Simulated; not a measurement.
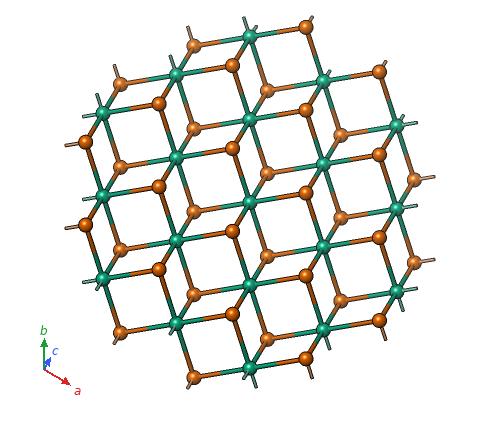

The picture shows a finite piece of the underlying net of a crystal structure, nodes on the atoms' positions. Nodes are coloured by topological kind. One layer is drawn. Short stubs are edges that leave the cut-out.

**What net is this?**

A binodal (3,6)-connected, two-periodic (layers) net. It is the kgd net, known from the layers of CdI2 (1T type).

**Give point symbol and coordination sequence of each kind of node.**

3-connected node: 4^3, sequence 3, 12, 9, 24, 15, 36; 6-connected node: 4^6.6^6.8^3, sequence 6, 6, 18, 12, 30, 18.

The net was derived as follows. The compound is MoS2 (space group R-3m, No. 166), taken as the geometry relaxed with DFT PBE+D3(BJ), scalar-relativistic, plane waves, PAW. Bonds are taken as Mo–S below 2.7 Å. Atoms with one bond or none are removed and atoms with two bonds are replaced by edges, until no such atom is left. S is a 3-connected node; Mo is a 6-connected node, in the ratio 2:1.

Timing: a run of the PBE+D3(BJ) cell relaxation behind this (3 atoms in its input) took 1.7 min on one thread of Intel Xeon Platinum 8259CL (Skylake/Cascade Lake). The host was shared with other jobs. The program was a development build.
